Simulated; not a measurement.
HfS: several calculations on one system

Part 1: Relaxation

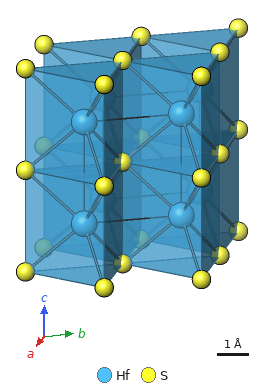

This is the input geometry for a relaxation of a crystal of HfS (set up in P-6m2). Style: polyhedral. Shown: the cell of the calculation, slightly off an axis.

Level of theory: DFT PBEsol, scalar-relativistic, plane waves, PAW.

The input:
```yaml
crystal:
  lattice:
    - [3.3851959966, 0.0, 0.0]
    - [-1.6925979983, 2.9316657298, 0.0]
    - [0.0, 0.0, 3.42923596]
  atoms:
    - { symbol: Hf, position: [0.0, 0.0, 0.0] }
    - { symbol: S, position: [0.66666667, 0.33333333, 0.5] }
basis:
  ecutwfc: 420
kpoints:
  mp_grid: { grid: [12, 12, 12] }
hamiltonian:
  xc: pbesol
scf:
  occupations: { method: gaussian, width: 0.1 }
output:
  forces: true
  stress: true
  eigenvalues: true
relax:
  adjacent_minimum: "off"
  f_tol: 0.005
  max_steps: 80
  cell: { stress_tol: 0.05 }
```

Run as
```bash
dft run input.yaml --threads 1 --pin off --max-ram 2560MiB --backend cpu --events-out ev --progress --plain --runs-dir out
```

### Predict the outcome.

The atoms keep their places relative to the cell (all moves are under 0.005 Å). The drawn cell changes as follows: a = b 3.385 → 3.358 Å (−0.8 %), c 3.429 → 3.407 Å (−0.6 %); the volume changes by −2.2 %. Among the contacts that change: Hf1–Hf1 3.385 → 3.358 Å, Hf1–Hf1 (another image) 3.429 → 3.407 Å, Hf1–S2 2.600 → 2.581 Å. The space group stays P-6m2 (No. 187). Over 3 accepted moves (4 points after the start) the energy falls by 4.2 meV per atom. All forces vanish by symmetry, so only the cell relaxes. Pressure: −3.49 GPa at the start and −0.01 GPa at the end. At 1 point the geometry stayed and the basis and grid were re-selected for the new cell (energy shift of 0.1 meV per atom at most each time).

Part 2: Relaxation

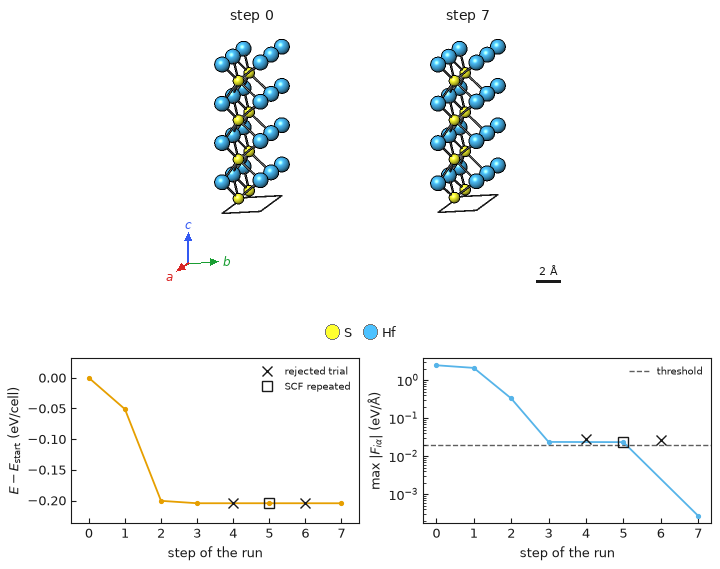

First and last geometry of a relaxation of a slab of composition HfS (cut from the P-6m2 phase), with the history of the run. The picture is a ball-and-stick view of the 2 × 1 repeat of the cell, outlined in the plane, without the vacuum, seen slightly off an axis.

Case: (0 0 1) slab, atoms relaxed. The slab is the (0 0 1) face of HfS.

Method: DFT PBEsol, scalar-relativistic, plane waves, PAW.

The input:
```yaml
crystal:
  lattice:
    - [3.3584261229, 0.0, 0.0]
    - [-1.6792130614, 2.9084823391, 0.0]
    - [0.0, 0.0, 26.926231316]
  atoms:
    - { symbol: S, position: [0.6666666667, 0.3333333333, 0.2785387941] }
    - { symbol: Hf, position: [0.0, 0.0, 0.3418134243] }
    - { symbol: S, position: [0.6666666667, 0.3333333333, 0.4050880546] }
    - { symbol: Hf, position: [0.0, 0.0, 0.4683626849] }
    - { symbol: S, position: [0.6666666667, 0.3333333333, 0.5316373151] }
    - { symbol: Hf, position: [0.0, 0.0, 0.5949119454] }
    - { symbol: S, position: [0.6666666667, 0.3333333333, 0.6581865757] }
    - { symbol: Hf, position: [0.0, 0.0, 0.7214612059] }
basis:
  ecutwfc: 420
kpoints:
  mp_grid: { grid: [12, 12, 1] }
hamiltonian:
  xc: pbesol
scf:
  occupations: { method: gaussian, width: 0.1 }
output:
  forces: true
  eigenvalues: true
relax:
  adjacent_minimum: "off"
  f_tol: 0.02
  max_steps: 60
efield:
  axis: 3
  dipole_correction: true
  ramp_width: 0.04
```

Command:
```bash
dft run input.yaml --threads 1 --pin off --max-ram 2560MiB --backend cpu --events-out ev --progress --plain --runs-dir out
```

Read the history and describe the run.

Answer. It converged. The energy falls by 0.204 eV per cell of the calculation in 4 accepted moves (7 points after the start). The largest force component goes from 2.5 to 0.00027 eV/Å. The line search rejected the trial steps at points 4, 6 of the run, counted from 0. 1 step only repeated the SCF at the same geometry. The atom that moves furthest relative to the layer's centre is S1 (0.089 Å along the normal (+c)). By element the largest moves are S 0.089 Å, Hf 0.086 Å. The cell doesn't change. Near-neighbour distances that change, for instance: S1–Hf2 2.581 → 2.469 Å, Hf2–Hf4 3.407 → 3.483 Å, Hf2–S3 2.581 → 2.642 Å, Hf4–Hf6 3.407 → 3.427 Å. Among the angles between lasting bonds that change: Hf2–S1–Hf2 81.2° → 85.7°, S1–Hf2–S1 81.2° → 85.7°, Hf2–S3–Hf2 81.2° → 78.9°.

```tsv
step	E − E(0), meV/atom	largest force component, eV/Å	note
0	0.00	2.4707	
1	-6.39	2.1095	
2	-25.06	0.3323	
3	-25.55	0.0238	
4	-25.55	0.0288	rejected
5	-25.55	0.0235	same geometry, SCF repeated
6	-25.55	0.0272	rejected
7	-25.56	0.0003
```

Part 3: A change

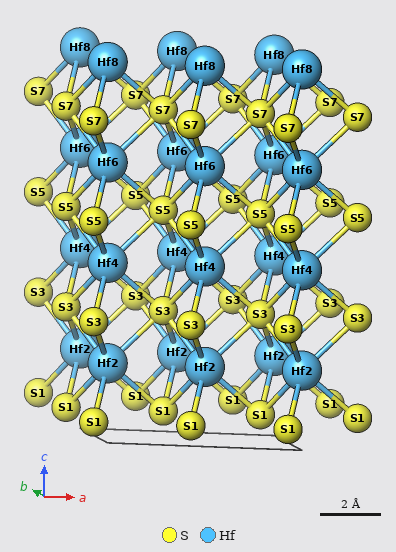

This is a (0 0 1) slab of HfS as cut from the relaxed bulk. A ball-and-stick model of the 2 × 1 repeat of the cell, outlined in the plane, without the vacuum, seen slightly off an axis.

Theory: DFT PBEsol, scalar-relativistic, plane waves, PAW. (plane-wave cutoff 420 eV; occupations gaussian; smearing width 0.1 eV; no spin polarisation) The k-mesh is chosen for each cell (12×12×10, 12×12×1).

The variant: The atoms of the slab are relaxed at the bulk's in-plane cell.

Q: What does the calculation give for the changed structure?

A: The surface energy (mean of the two faces) falls from 2.49 to 2.33 J/m². The top spacing, between the Hf and S planes, goes from 1.70 to 1.70 Å (−0.5 %), the bottom one (S to Hf) from 1.70 to 1.53 Å (−10.3 %). The work function of the top face goes from 4.35 to 4.36 eV. The lattice vectors keep their values. The atom that moves furthest relative to the layer's centre is S1 (0.089 Å along the normal (+c)). By element the largest moves are S 0.089 Å, Hf 0.086 Å. Some distances before and after: Hf–S 2.581 → 2.469 to 2.642 Å.

Drawn alike, the variant:

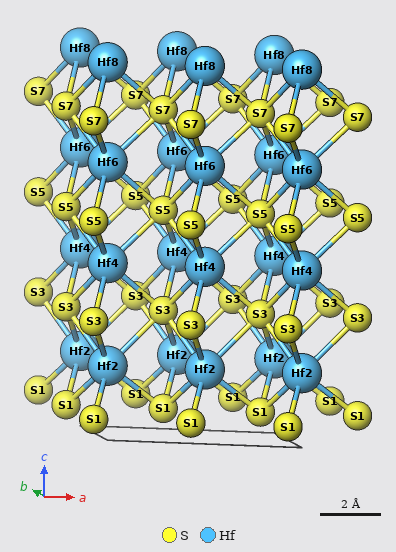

Wall-clock times, where recorded: PBEsol single point (2 runs, 2 to 8 atoms), 8.7 to 64 s each on one thread of Intel Xeon Platinum 8259CL (Skylake/Cascade Lake); PBEsol cell relaxation (2 atoms), 46 s on one thread of Arm Neoverse V1; PBEsol relaxation (8 atoms), 5.4 min on one thread of Intel Xeon Platinum 8259CL (Skylake/Cascade Lake). Each time covers all that its run computed. The hosts were shared with other jobs. The program was a development build.
